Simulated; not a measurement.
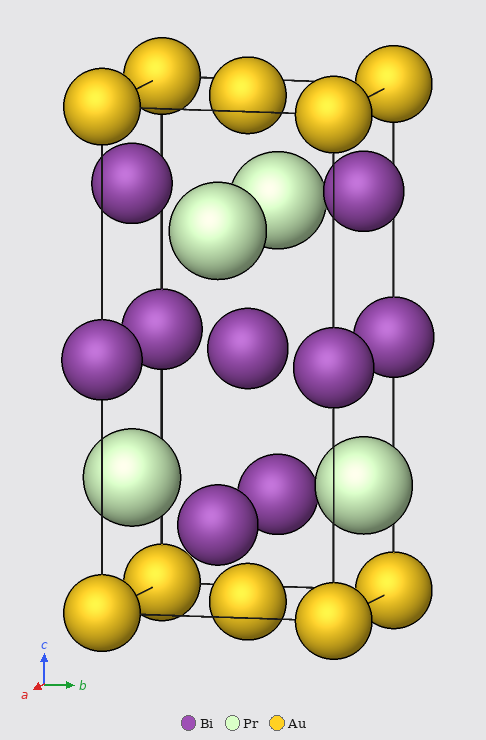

Drawn in the spheres-only manner and seen slightly off an axis. The conventional unit cell is drawn as a box.

What composition does the cell have?

Answer. PrBi₂Au. The cell holds 2 Pr, 4 Bi, 2 Au, counting shared atoms by their share.

What kind of lattice is this?

Answer. Primitive tetragonal.

Give the space group.

Answer. P4/nmm (No. 129), with Bi on 2c, Pr on 2c, Bi on 2b and Au on 2a.

This is a structure as deposited in the Crystallography Open Database, scaled to 101.9 % of the listed volume, not relaxed. It went into a calculation with the program.

Time and hardware: the run behind this (8 atoms in its input) took 4.3 min of wall time on one thread (processor not recorded). The program was a development build.
